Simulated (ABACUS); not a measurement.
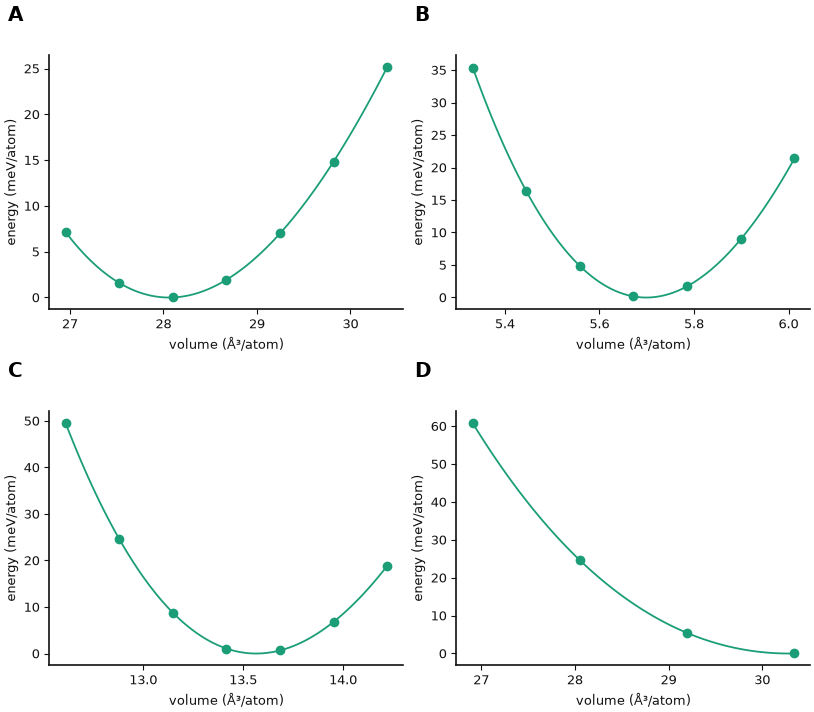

Each panel shows the energy against volume for one of these solids: C, Fd-3m (No. 227); GaSb, F-43m (No. 216); Si₂Mo, I4/mmm (No. 139); Sn, Immm (No. 71).

Computed with ABACUS 3.10.1: DFT in plane waves or numerical atomic orbitals with pseudopotentials, no spin polarisation; energies at scaled volumes of the given cell, shape and fractions fixed, counted from the fit's minimum, third-order Birch-Murnaghan fit. Level: PBE.

Match the panels to the solids.

A is Sn (energy from 0.01 meV/atom to 25.16 meV/atom, V0 28.06 Å³/atom, B0 48.5 GPa); B is C (energy from 0.17 meV/atom to 35.39 meV/atom, V0 5.699 Å³/atom, B0 432 GPa); C is Si₂Mo (energy from 0.67 meV/atom to 49.53 meV/atom, V0 13.56 Å³/atom, B0 208 GPa); D is GaSb (energy from 0.01 meV/atom to 60.83 meV/atom, V0 30.29 Å³/atom, B0 41.5 GPa).

For GaSb, limits of the calculation: the fit and the printed pressures may not fully agree, or the minimum may lie near the end of the range; home made orbitals.

For Si₂Mo, limits of the calculation: the atomic fractions, and in a volume scan the shape, are frozen while scaling, which makes layered, chain and framework solids too stiff.

For Sn, limits of the calculation: the atomic fractions, and in a volume scan the shape, are frozen while scaling, which makes layered, chain and framework solids too stiff.

Run times: 29 timed runs behind this (PBE equation of state) needed 4 s to 5 min of wall time each (median 24 s), on 4 MPI ranks of various Intel Xeon processors. Launch command: `OMP_NUM_THREADS=1 mpirun -np 4 abacus > log`. The hosts were shared with other jobs.
